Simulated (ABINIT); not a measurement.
Geometry relaxation, with input and output: HfPbO3 (part 4 of 4)

The same run, continued: HfPbO3 (Pm-3m, 5 atoms in the cell); Kohn-Sham DFT of a periodic cell, LDA, PseudoDojo NC SR LDA v0.4.1 standard, no spin polarisation (ABINIT 10.8.3); cutoff 1142.88 eV, 5×5×5 k-mesh, fermi-dirac of 0.05 eV. The structure derives from a Materials Project entry.

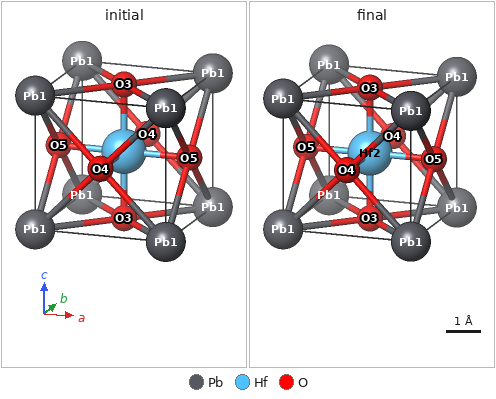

*Before (left) and after (right) the relaxation, at one scale (ball-and-stick view of the cell of the calculation, seen slightly off an axis).*

The energy falls by 0.175 eV per cell of the calculation in 4 geometry steps. All forces vanish by symmetry, so only the cell relaxes. No atom moves by more than 0.005 Å relative to the cell. The drawn cell changes as follows: a = b = c 4.155 → 4.064 Å (−2.2 %); the volume changes by −6.5 %. Among the contacts that change: Pb1–O3 2.938 → 2.873 Å, Hf2–O3 2.078 → 2.032 Å. The space group stays Pm-3m (No. 221). (Atoms are counted from 1 in the order of the input.)

The run was set up as follows.

## Input
```
# Pseudopotentials
pp_dirpath "./"
pseudos "Pb.upf, Hf.upf, O.upf"

# Structure
acell 4.155481 4.155481 4.155481 Angstrom
rprim
     1.0000000000     0.0000000000     0.0000000000
     0.0000000000     1.0000000000     0.0000000000
     0.0000000000     0.0000000000     1.0000000000
ntypat 3
znucl 82 72 8
natom 5
typat 1 2 3 3 3
chkprim 0
chksymtnons 0
tolsym 1.0e-6
xred
            0.0            0.0            0.0
            1/2            1/2            1/2
            1/2            1/2            0.0
            1/2            0.0            1/2
            0.0            1/2            1/2

# Plane-wave basis
ecut 42.0
ecutsm 0.5

# k points
kptopt 1
ngkpt 5 5 5
nshiftk 1
shiftk 0.0 0.0 0.0

# Exchange and correlation
ixc 7

# Bands and occupations
nband 27
occopt 3
tsmear 0.05 eV

# SCF cycle
nstep 80
tolvrs 1.0e-12

# Output
iomode 3
prteig 0
prtebands 0
prtwf 0
prtden 0

# Relaxation
ionmov 2
optcell 2
ntime 50
tolmxf 2.0e-5
dilatmx 1.08
```

Command:
```bash
abinit run.abi > log 2>&1
```

## Key numbers

```json
{"quantity": "outcome", "value": "converged"}
{"quantity": "space group (tolerance 0.01 Å)", "value": "Pm-3m (221)"}
{"quantity": "electrons treated", "value": "44"}
{"quantity": "free energy", "value": "−4802.1266 eV"}
{"quantity": "Fermi energy", "value": "6.486 eV"}
{"quantity": "gap on the k-point mesh", "value": "3.10 eV"}
{"quantity": "pressure", "value": "0.00 GPa"}
{"quantity": "final volume", "value": "67.10 Å³"}
{"quantity": "largest force (length of the vector) at the end", "value": "under 0.001 eV/Å"}
{"quantity": "final cell", "value": "a = 4.064 Å, b = 4.064 Å, c = 4.064 Å, α = 90.00°, β = 90.00°, γ = 90.00°"}
{"quantity": "hardware", "value": "1 thread of Arm Neoverse V2, 24 GiB of memory available, shared host"}
{"quantity": "wall time", "value": "6.5 min"}
{"quantity": "peak memory", "value": "0.12 GiB"}
```

## Remarks

Spin–orbit coupling is left out, which matters for Hf and Pb.
